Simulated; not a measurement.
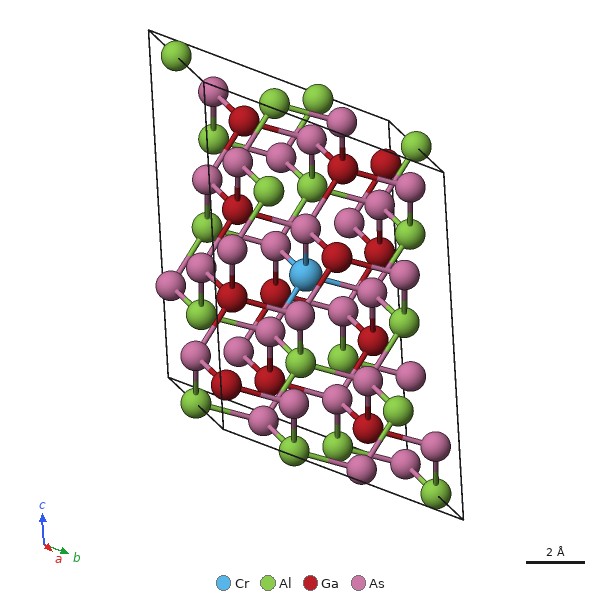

This ball-and-stick model is shown slightly off an axis. The lines enclose the supercell; boundary atoms appear with their images. The host is AlGaAs₂, in a cell of 48 sites, and the cell carries a charge of +1.

Where does the cell differ from the host, and how?

Chromium on an aluminium site (a substitutional impurity). It is bonded to four As in a tetrahedral arrangement at about 2.4 Å.

Calculation details: DFT PBE, scalar-relativistic, plane waves, PAW; a cutoff energy of 420 eV, a 2×2×2 k-point grid, Gaussian smearing of 0.01 eV, collinear spins.

Does the defect carry a magnetic moment?

Yes, 2.0 μB in the cell.

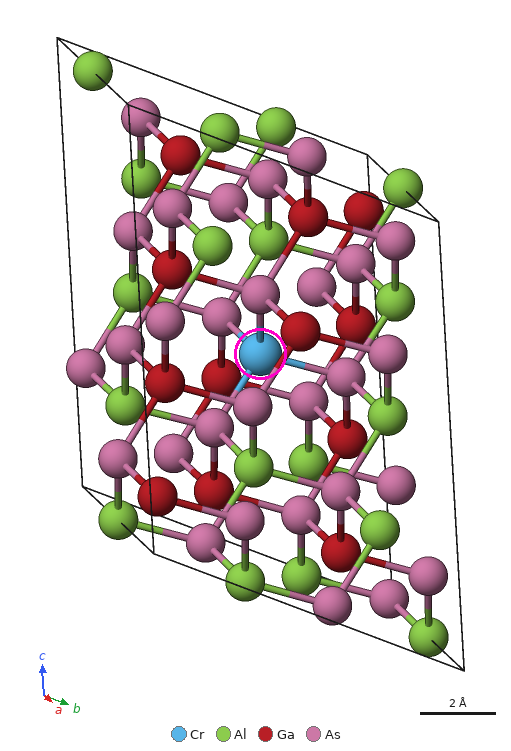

The same cell with a ring at the defect's site.

The atoms were relaxed in the host's cell with the program, DFT PBE, scalar-relativistic, plane waves, PAW.

Timing: the PBE relaxation behind this (48 atoms in its input) needed 7.4 min (wall time) on 4 threads of Intel Xeon 6975P-C (Granite Rapids), with a peak memory of 7.2 GiB. The machine was shared, and the program was a development build.
